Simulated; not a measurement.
System: AgI, space group P4/nmm (No. 129), 4 atoms in the cell, relaxed with r2SCAN+rVV10.

```cif
data_structure
_symmetry_space_group_name_H-M 'P 1'
_symmetry_Int_Tables_number 1
_cell_length_a 4.3953
_cell_length_b 4.3953
_cell_length_c 6.4314
_cell_angle_alpha 90.000
_cell_angle_beta 90.000
_cell_angle_gamma 90.000
_cell_volume 124.25
loop_
_atom_site_label
_atom_site_type_symbol
_atom_site_fract_x
_atom_site_fract_y
_atom_site_fract_z
_atom_site_occupancy
Ag1 Ag 0.00000 0.00000 0.00000 1
Ag2 Ag 0.50000 0.50000 0.00000 1
I1 I 0.00000 0.50000 0.70862 1
I2 I 0.50000 0.00000 0.29138 1
```

Level of theory: PBE, built-in PAW set, no spin polarisation, no spin-orbit coupling, 6×6×4 k mesh, 420 eV cutoff, Fermi-Dirac smearing of 0.02 eV.

What will the band structure look like? The path is Γ–X–M–Γ–Z–R–A–Z|X–R|M–A.

A semiconductor. The gap along this path is 1.34 eV and direct: both edges lie at Γ. Two bands meet at the valence-band top at Γ: it is doubly degenerate (spin aside). The direct gaps are 1.34 eV at Γ, 3.65 eV at Z and 3.01 eV at R.

Spin-orbit coupling is left out, which matters for I. LDA, GGA and most meta-GGA functionals understate gaps. The usual form of AgI is wurtzite or zincblende.

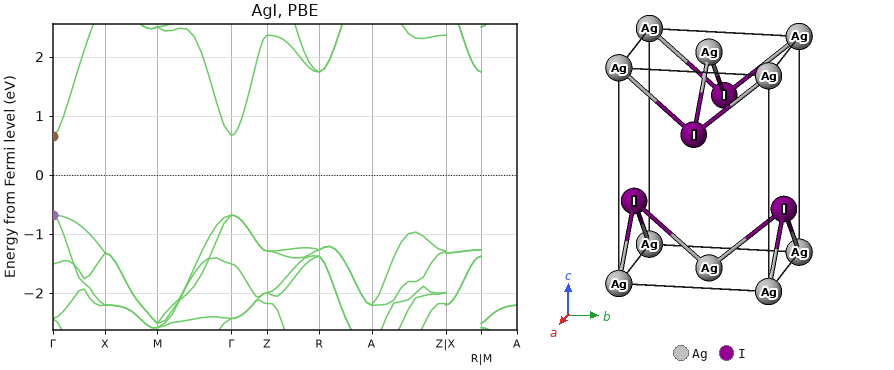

Band structure, beside the structure. Energies are counted from the Fermi level.

Time and hardware: the PBE band structure behind this (4 atoms in its input) took 9.3 s of wall time on 2 threads of Arm Neoverse V1, with a peak memory of 0.49 GiB. The command was `dft run input.yaml --threads 2 --pin off --max-ram 2211MiB --backend cpu --events-out ev --progress --plain --runs-dir out`. The host was shared, so the time is rough. The program was a development build.
